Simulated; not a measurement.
# Run report: MgPd, nudged elastic band (part 2 of 2)

Continued. System: MgPd (Pm-3m, 2 atoms in the cell). Method: DFT, PBE, PAW with the program's default frozen-core files, scalar-relativistic, no spin polarisation; cutoff 420 eV, 7×7×7 k-mesh, Fermi–Dirac smearing of 0.05 eV. The structure derives from an entry of the Crystallography Open Database. It belongs to a series of runs on one base structure; here: atom 1 (Mg) and its images move by one cell vector a.

**Log, continued**
```
NEB image 2, as the band closes
SCF 27 converged in 6 iterations: F = -8895.236390 eV  dr2 = 4.78e-13
NEB point 1 about image 2
preconditioner: auto → none  [insulator: Δε(μ)=0.187 eV  Ē_g=9.721 eV  σ=0.050 eV  W_gap=0.67  n_scr=6 (ndim 8)  ℏωp=22.9 eV  f_vac=0.000  D(μ)=0.51/eV (n_scr^D=0)  ε∞_Penn≈6.5]
SCF 28 converged in 6 iterations: F = -8895.258842 eV  dr2 = 3.90e-10
NEB point 2 about image 2
SCF 29 converged in 6 iterations: F = -8895.258842 eV  dr2 = 3.96e-10
NEB point 3 about image 2
preconditioner: auto → none  [insulator: Δε(μ)=0.186 eV  Ē_g=9.737 eV  σ=0.050 eV  W_gap=0.67  n_scr=6 (ndim 8)  ℏωp=22.9 eV  f_vac=0.000  D(μ)=0.50/eV (n_scr^D=0)  ε∞_Penn≈6.5]
SCF 30 converged in 7 iterations: F = -8895.170747 eV  dr2 = 3.56e-11
NEB point 4 about image 2
SCF 31 converged in 7 iterations: F = -8895.170747 eV  dr2 = 3.56e-11
NEB point 5 about image 2
preconditioner: auto → none  [insulator: Δε(μ)=0.187 eV  Ē_g=9.742 eV  σ=0.050 eV  W_gap=0.68  n_scr=6 (ndim 8)  ℏωp=22.9 eV  f_vac=0.000  D(μ)=0.50/eV (n_scr^D=0)  ε∞_Penn≈6.5]
SCF 32 converged in 7 iterations: F = -8895.133386 eV  dr2 = 1.39e-9
NEB point 6 about image 2
SCF 33 converged in 7 iterations: F = -8895.133386 eV  dr2 = 1.38e-9
NEB point between images 0 and 1
preconditioner: auto → none  [metal: Δε(μ)=0.075 eV  Ē_g=9.233 eV  σ=0.050 eV  W_gap=0.35  n_scr=6 (ndim 8)  ℏωp=22.9 eV  f_vac=0.000  D(μ)=1.03/eV (n_scr^D=6)]
SCF 34 converged in 6 iterations: F = -8897.758210 eV  dr2 = 6.84e-8
NEB point between images 1 and 2
preconditioner: auto → none  [insulator: Δε(μ)=0.195 eV  Ē_g=9.685 eV  σ=0.050 eV  W_gap=0.67  n_scr=6 (ndim 8)  ℏωp=22.9 eV  f_vac=0.000  D(μ)=0.48/eV (n_scr^D=0)  ε∞_Penn≈6.6]
SCF 35 converged in 7 iterations: F = -8895.742388 eV  dr2 = 8.23e-10
NEB point between images 2 and 3
preconditioner: auto → none  [insulator: Δε(μ)=0.190 eV  Ē_g=9.596 eV  σ=0.050 eV  W_gap=0.65  n_scr=6 (ndim 8)  ℏωp=22.9 eV  f_vac=0.000  D(μ)=0.50/eV (n_scr^D=0)  ε∞_Penn≈6.7]
SCF 36 converged in 7 iterations: F = -8895.742388 eV  dr2 = 1.86e-9
NEB point between images 3 and 4
SCF 37 converged in 6 iterations: F = -8897.758210 eV  dr2 = 6.76e-8
NEB point between images 0 and 1
preconditioner: auto → none  [metal: Δε(μ)=0.007 eV  Ē_g=9.109 eV  σ=0.050 eV  W_gap=0.03  n_scr=6 (ndim 8)  ℏωp=22.9 eV  f_vac=0.000  D(μ)=1.28/eV (n_scr^D=6)]
SCF 38 converged in 6 iterations: F = -8898.007882 eV  dr2 = 8.52e-8
NEB point between images 0 and 1
preconditioner: auto → none  [metal: Δε(μ)=0.086 eV  Ē_g=9.364 eV  σ=0.050 eV  W_gap=0.36  n_scr=6 (ndim 8)  ℏωp=22.9 eV  f_vac=0.000  D(μ)=0.84/eV (n_scr^D=6)]
SCF 39 converged in 6 iterations: F = -8897.356280 eV  dr2 = 1.09e-8
NEB point between images 1 and 2
preconditioner: auto → none  [insulator: Δε(μ)=0.138 eV  Ē_g=9.646 eV  σ=0.050 eV  W_gap=0.57  n_scr=6 (ndim 8)  ℏωp=22.9 eV  f_vac=0.000  D(μ)=0.50/eV (n_scr^D=0)  ε∞_Penn≈6.6]
SCF 40 converged in 6 iterations: F = -8896.266743 eV  dr2 = 4.13e-8
NEB point between images 1 and 2
preconditioner: auto → none  [insulator: Δε(μ)=0.177 eV  Ē_g=9.654 eV  σ=0.050 eV  W_gap=0.64  n_scr=6 (ndim 8)  ℏωp=22.9 eV  f_vac=0.000  D(μ)=0.52/eV (n_scr^D=0)  ε∞_Penn≈6.6]
SCF 41 converged in 7 iterations: F = -8895.370873 eV  dr2 = 3.38e-9
NEB point between images 2 and 3
preconditioner: auto → none  [insulator: Δε(μ)=0.189 eV  Ē_g=9.694 eV  σ=0.050 eV  W_gap=0.67  n_scr=6 (ndim 8)  ℏωp=22.9 eV  f_vac=0.000  D(μ)=0.49/eV (n_scr^D=0)  ε∞_Penn≈6.6]
SCF 42 converged in 6 iterations: F = -8895.370873 eV  dr2 = 2.74e-8
NEB point between images 2 and 3
preconditioner: auto → none  [insulator: Δε(μ)=0.129 eV  Ē_g=9.429 eV  σ=0.050 eV  W_gap=0.53  n_scr=6 (ndim 8)  ℏωp=22.9 eV  f_vac=0.000  D(μ)=0.61/eV (n_scr^D=0)  ε∞_Penn≈6.9]
SCF 43 converged in 7 iterations: F = -8896.266743 eV  dr2 = 2.21e-9
NEB point between images 3 and 4
SCF 44 converged in 6 iterations: F = -8897.356280 eV  dr2 = 1.09e-8
NEB point between images 3 and 4
iter 1 solved again at ethr=2.22e-3 eV; its pass at ethr=3.10e-3 eV (dr2=6.23e-1 eV) is discarded
SCF iter   1: F=—  HF=-8898.169822 eV  |F-HF|=—  |Δ(HF+E_count)|=         —  Δρ=5.04e-2  dr2=6.23e-1  ethr=2.22e-3  ⟨swp⟩=1.0  Hψ=17354  notcnv=0
SCF iter   2: F=—  HF=-8898.015674 eV  |F-HF|=—  |Δ(HF+E_count)|=   1.54e-1  Δρ=2.02e-2  dr2=5.55e-2  ethr=2.22e-3  ⟨swp⟩=2.0  Hψ=4647  notcnv=0
SCF iter   3: F=—  HF=-8898.007455 eV  |F-HF|=—  |Δ(HF+E_count)|=   8.22e-3  Δρ=5.25e-3  dr2=3.80e-3  ethr=1.98e-4  ⟨swp⟩=2.1  Hψ=5189  notcnv=0
SCF iter   4: F=—  HF=-8898.007828 eV  |F-HF|=—  |Δ(HF+E_count)|=   3.73e-4  Δρ=7.87e-4  dr2=7.99e-5  ethr=1.36e-5  ⟨swp⟩=2.1  Hψ=4701  notcnv=0
SCF iter   5: F=—  HF=-8898.007882 eV  |F-HF|=—  |Δ(HF+E_count)|=   5.45e-5  Δρ=1.98e-4  dr2=9.56e-6  ethr=2.85e-7  ⟨swp⟩=2.1  Hψ=4573  notcnv=0
SCF iter   6: F=-8898.007882 eV  HF=-8898.007882 eV  |F-HF|=2.59e-8  |Δ(HF+E_count)|=   4.38e-7  Δρ=2.57e-5  dr2=8.52e-8  ethr=3.57e-10  ⟨swp⟩=3.6  Hψ=12773  notcnv=0
SCF 45 converged in 6 iterations: F = -8898.007882 eV  dr2 = 8.52e-8
NEB iter   2: max|band force component| = 1.898e-9 eV/Å  barrier→ = 2.8557 eV  barrier← = 2.8557 eV  CI = image 2  Δτ_max = 0.0000 Å  (140 SCF iters)
```

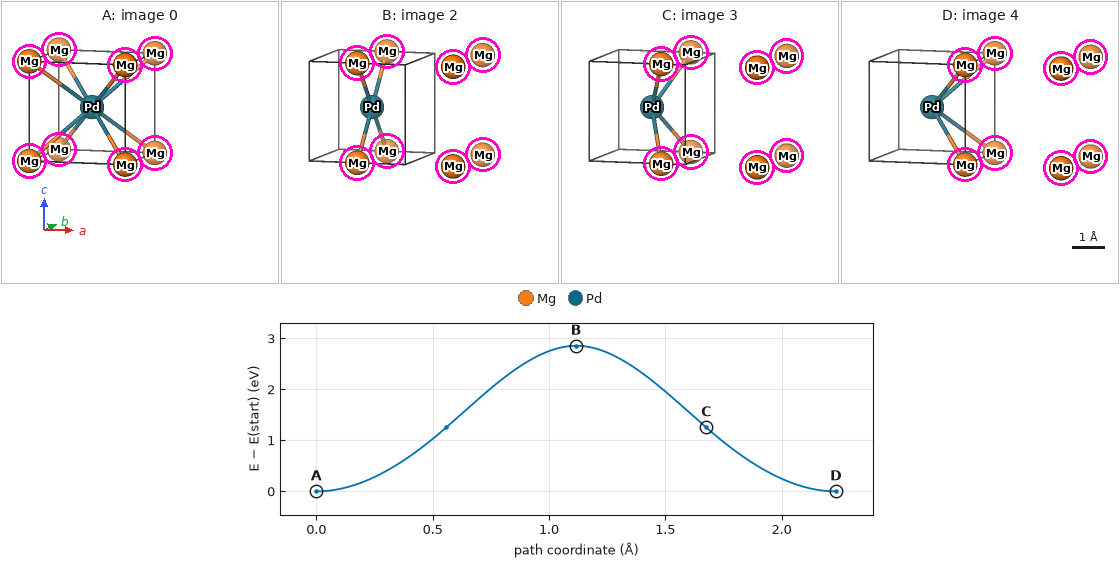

Images of the last band (counted from 0; ball-and-stick, simulation cell, seen slightly off an axis), with the moving atom and its periodic copies ringed, above the energy along the path; the line is a cubic interpolation that uses the forces. The highest image is number 2, 2.856 eV above the start and 2.856 eV above the end (the climbing image); start and end have the same energy. The path is 2.23 Å long, and Mg1 moves most (3.16 Å). The band converged in 2 iterations.

```
SCF converged after 6 iterations
Free energy (F): -8895.236390 eV
Harris-Foulkes:  -8895.236390 eV  (|F-HF|=3.64e-12)
Internal energy: -8895.232009 eV  (E = F + TS)
E sigma→0 (E₀):  -8895.234200 eV
Entropy (-TS):   -0.004381 eV (-2.190 meV/atom)
Fermi energy:    13.772723 eV
--- Per-component energies (eV) ---
  E_band       = -535.163830
  E_kinetic    = 601.521452
  E_local      = -3856.337240  (includes V_loc(G=0)·N_el)
  E_nonlocal   = 314.481084
  E_hartree    = 1508.667467
  E_xc         = -201.180735
  E_vxc        = -253.694837  (∫ρ·V_xc dr)
  E_paw        = -4043.603491  (= ΣΔE_a)
  E_vpaw       = -358.469413  (= ΣTr[D̂ρ^β])
  E_aug_tail   = 0.000192  (compensation charges beyond the density's cutoff)
  E_ewald      = -3218.780739
  E_smearing   = -0.004381  (= −TS)
  E_closure    = -0.000000  (closes the sum)
  Σ components = -8895.236390   (vs F -8895.236390, Δ=0.00e0)
--- Forces (eV/Å), atoms counted from 1 ---
  atom   1  Mg     0.00000000     0.00000000    -0.00000000
  atom   2  Pd    -0.00000000     0.00000000    -0.00000000
  max |Σ_I F_I| component: 1.95e-9 eV/Å
--- Band table (eV; the first three rows and the last of 172) ---
  k-point 0: bands = ["-71.0313", "-61.6528", "-36.9749", "-36.9749", "-36.5427", "-28.4095", "-28.4095", "-28.3710", "6.1178", "8.4064", "9.5633", "10.1656", "11.3198", "11.3198", "20.7937", "20.9404", "20.9404", "22.5917"]
  k-point 1: bands = ["-71.0303", "-61.6533", "-36.9814", "-36.9717", "-36.5418", "-28.4188", "-28.4152", "-28.3711", "6.4736", "8.5801", "9.6428", "10.0801", "11.1636", "11.3400", "18.7088", "21.2422", "21.3899", "23.1919"]
  k-point 2: bands = ["-71.0282", "-61.6544", "-36.9961", "-36.9646", "-36.5397", "-28.4395", "-28.4282", "-28.3714", "7.3902", "9.0820", "9.8531", "9.8989", "10.8410", "11.3857", "15.7511", "22.4019", "22.6255", "23.0226"]
  k-point 171: bands = ["-71.0272", "-61.6525", "-36.9822", "-36.9704", "-36.5828", "-28.4313", "-28.4093", "-28.3893", "8.4282", "8.9998", "9.8586", "10.0751", "10.4518", "12.1269", "14.2986", "21.6932", "21.9938", "23.9428"]
this run last wrote the band of iteration 2 to [file]
--- NEB band (5 images, 2 band iterations, 182 SCF iterations, 96 more in tests of the images' electronic states and relaxations of end points) ---
  forward barrier  = 2.855683 eV
  backward barrier = 2.855683 eV
  lagrangian_above_aufbau_ev (what the smearing adds, to first order; not taken off the barriers): saddle image -0.003012 eV, end points -0.003977 and -0.003977 eV
  climbing image's point = a first-order saddle point (lowest curvatures found: -13.99 and 41.33 eV/Å²)
  energies are F+E_penalty+E_count in eV, relative to image 0
  image     s (Å)  Δ vs image 0  max|band force component| (eV/Å)
      0    0.0000      0.000000                                 —
      1    0.5586      1.255107                         3.215e-10
  *   2    1.1172      2.855683                          1.898e-9
      3    1.6758      1.255107                         3.998e-10
      4    2.2345     -0.000000                                 —
  saddle-point geometry (image 2):
  cell:  # Å, volume = 31.5545 Å³
    - [3.16, 0.0, 0.0]
    - [0.0, 3.16, 0.0]
    - [0.0, 0.0, 3.16]
  atoms:
    - { symbol: Mg, position: [0.49999999999999994, 0.0, 0.0] }
    - { symbol: Pd, position: [0.49999999999999994, 0.49999999999999994, 0.49999999999999994] }
```

**The last band as extended XYZ (Å, eV, eV/Å)**
```
2
Lattice="3.1600 0.0000 0.0000 0.0000 3.1600 0.0000 0.0000 0.0000 3.1600" Properties=species:S:1:pos:R:3:forces:R:3 image=0 energy=-8898.09207
Mg    0.0000    0.0000    0.0000    0.0000   0.0000   0.0000
Pd    1.5800    1.5800    1.5800    0.0000   0.0000   0.0000
2
Lattice="3.1600 0.0000 0.0000 0.0000 3.1600 0.0000 0.0000 0.0000 3.1600" Properties=species:S:1:pos:R:3:forces:R:3 image=1 energy=-8896.83697
Mg    0.7900    0.0000    0.0000   -2.8289   0.0000   0.0000
Pd    1.5800    1.5800    1.5800    2.8289   0.0000   0.0000
2
Lattice="3.1600 0.0000 0.0000 0.0000 3.1600 0.0000 0.0000 0.0000 3.1600" Properties=species:S:1:pos:R:3:forces:R:3 image=2 energy=-8895.23639
Mg    1.5800    0.0000    0.0000    0.0000   0.0000   0.0000
Pd    1.5800    1.5800    1.5800    0.0000   0.0000   0.0000
2
Lattice="3.1600 0.0000 0.0000 0.0000 3.1600 0.0000 0.0000 0.0000 3.1600" Properties=species:S:1:pos:R:3:forces:R:3 image=3 energy=-8896.83697
Mg    2.3700    0.0000    0.0000    2.8289   0.0000   0.0000
Pd    1.5800    1.5800    1.5800   -2.8289   0.0000   0.0000
2
Lattice="3.1600 0.0000 0.0000 0.0000 3.1600 0.0000 0.0000 0.0000 3.1600" Properties=species:S:1:pos:R:3:forces:R:3 image=4 energy=-8898.09207
Mg    3.1600    0.0000    0.0000    0.0000   0.0000   0.0000
Pd    1.5800    1.5800    1.5800    0.0000   0.0000   0.0000
```

The run was set up as follows.

**Input file**
```yaml
crystal:
  lattice:
    - [3.16, 0.0, 0.0]
    - [0.0, 3.16, 0.0]
    - [0.0, 0.0, 3.16]
  atoms:
    - { symbol: Mg, position: [0.0, 0.0, 0.0] }
    - { symbol: Pd, position: [0.5, 0.5, 0.5] }
kpoints:
  mp_grid: { grid: [7, 7, 7] }
scf:
  occupations: { method: fermi_dirac, width: 0.05 }
hamiltonian:
  xc: pbe
  pseudopotentials: { kind: paw }
output:
  forces: true
neb:
  images: 3
  f_tol: 0.05
  max_iterations: 40
  relax_end_points: true
  final_atoms:
    - { symbol: Mg, position: [1.0, 0.0, 0.0] }
    - { symbol: Pd, position: [0.5, 0.5, 0.5] }
```

Command:
```bash
dft run input.yaml --threads 4 --pin off --max-ram 4096MiB --backend cpu --events-out ev --progress --plain --runs-dir out
```

**Key numbers**

- outcome: converged
- highest image above the start: 2.856 eV
- highest image above the end: 2.856 eV
- space group of the start (tolerance 0.01 Å): Pm-3m (221)
- electrons treated: 28
- hardware: 4 threads of Arm Neoverse V2, 24 GiB of memory available, shared host
- wall time: 82 s (CPU time 5.1 min)
- peak memory: 0.78 GiB
